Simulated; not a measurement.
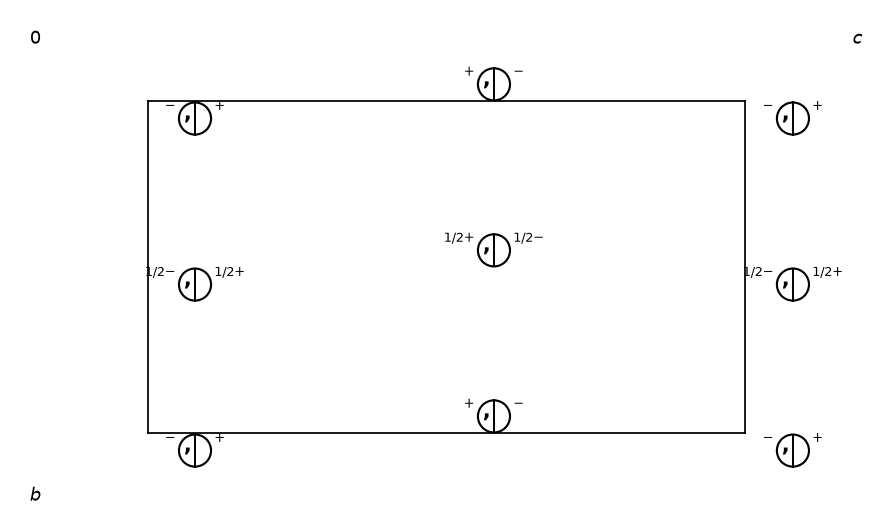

General positions of a space group, projected down a, computed from the operations of a computed or model structure of composition HgBr2.

A circle is a general position, a comma marks the mirror image, + and − with a fraction give the height (along the projection axis: ½+ is ½ plus the coordinate, − is its negative), and a split circle stands for two positions above each other.

Q: Which space group is it?

A: Cmc2_1 (No. 36); C-centred orthorhombic, point group mm2, 8 general positions a cell.

Q: Write the general positions (in any order).

A: For each centring vector (0, 0, 0), (1/2, 1/2, 0):
x, y, z
−x, −y, z+1/2
−x, y, z
x, −y, z+1/2

Time and hardware: a run of the PBE-D3(BJ) relaxation behind this took 42 s (wall time) on 2 threads of AMD EPYC 7R13 (Zen 3). Shared host; development build.
